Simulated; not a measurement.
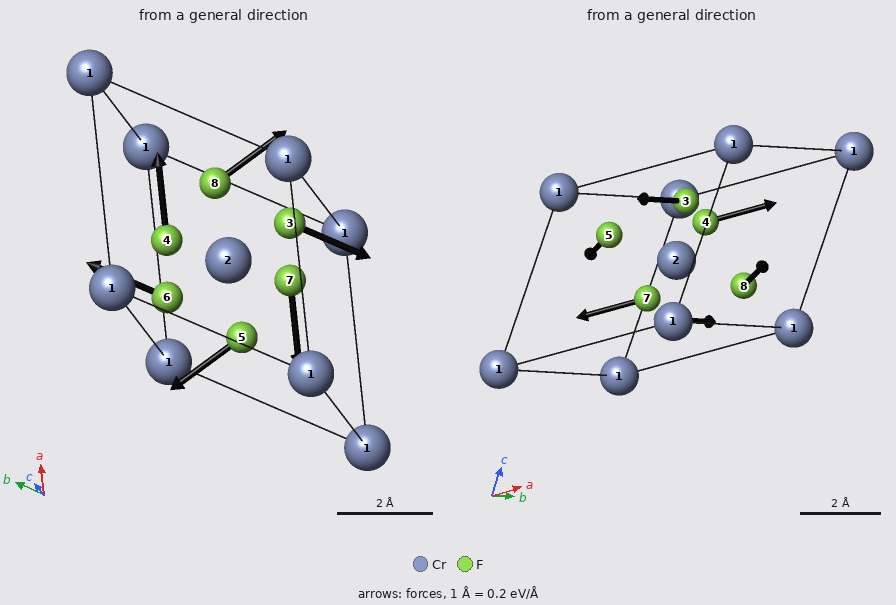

Spheres-only representation of a periodic structure, projected from two general directions. The cell (the run's own, in a reduced setting) is drawn as a box. The arrows are the computed forces on the atoms.

System: CrF3. Run with an electronic-structure code, DFT, PAW plane waves, r2SCAN and these settings: plane-wave cutoff 500 eV, k-points about 0.33 Å⁻¹ apart, Fermi-Dirac smearing of 0.1 eV, collinear spins.

> Judging by the arrows, is the geometry relaxed?

No. The atoms still feel forces of up to about 0.31 eV/Å, far above a usual threshold of 0.01 to 0.03 eV/Å.

The model is a measured structure from the Crystallography Open Database, scaled to 96.5 % of the listed volume; its atoms and cell weren't optimised. The program was used for an electronic-structure calculation on it.

Time and hardware: the run behind this (8 atoms in its input) took 1.7 min of wall time on one thread (processor not recorded). The program was a development build.
